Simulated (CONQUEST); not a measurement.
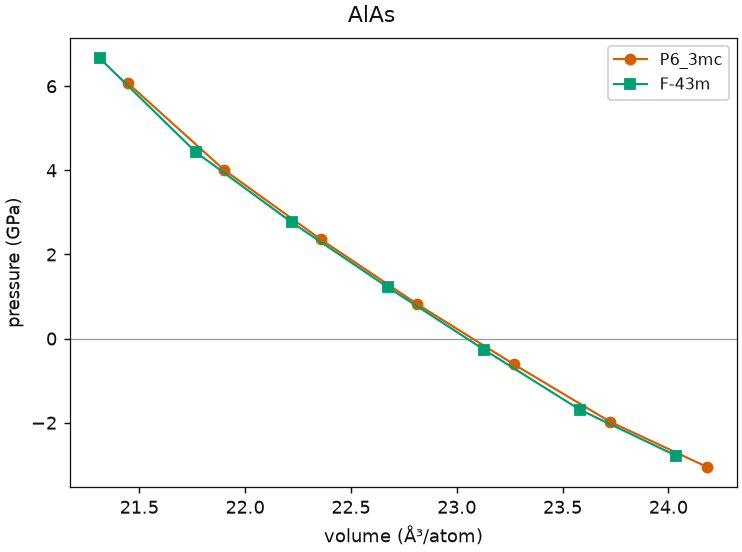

**Figure.** Pressure against volume, with one curve for each structure, for AlAs.

Settings that differ: P6_3mc: k mesh 7×4×4; F-43m: k mesh 7×7×5.

The fitted equilibrium volumes, smallest first, are F-43m 23.034, P6_3mc 23.060 Å³/atom. The fitted bulk moduli, smallest first, are P6_3mc 71.7, F-43m 72.6 GPa. For P6_3mc, the pressure falls from 6.08 GPa at volume 21.44 Å³/atom to −3.05 GPa at 24.18 Å³/atom, and changes sign near 23.08 Å³/atom. For F-43m, the pressure falls from 6.66 GPa at volume 21.31 Å³/atom to −2.78 GPa at 24.04 Å³/atom, and changes sign near 23.05 Å³/atom.

How it was computed, with CONQUEST 1.3: DFT in numerical atomic orbitals with pseudopotentials, no spin polarisation; energies at scaled volumes of the given cell, shape and fractions fixed, counted from the fit's minimum, third-order Birch-Murnaghan fit. Level: PBEsol.

occupations Fermi–Dirac; smearing width 0.05 eV; potentials PseudoDojo NC PBEsol.

Caveats: the atomic fractions, and in a volume scan the shape, are frozen while scaling, which makes layered, chain and framework solids too stiff.

Of two timed runs behind this (PBEsol equation of state), the shorter took 9.5 min of wall time and the longer 9.8 min, on one thread of Intel Xeon 6975P-C (Granite Rapids) or Intel Xeon Platinum 8259CL (Skylake/Cascade Lake). The hosts were shared with other jobs.
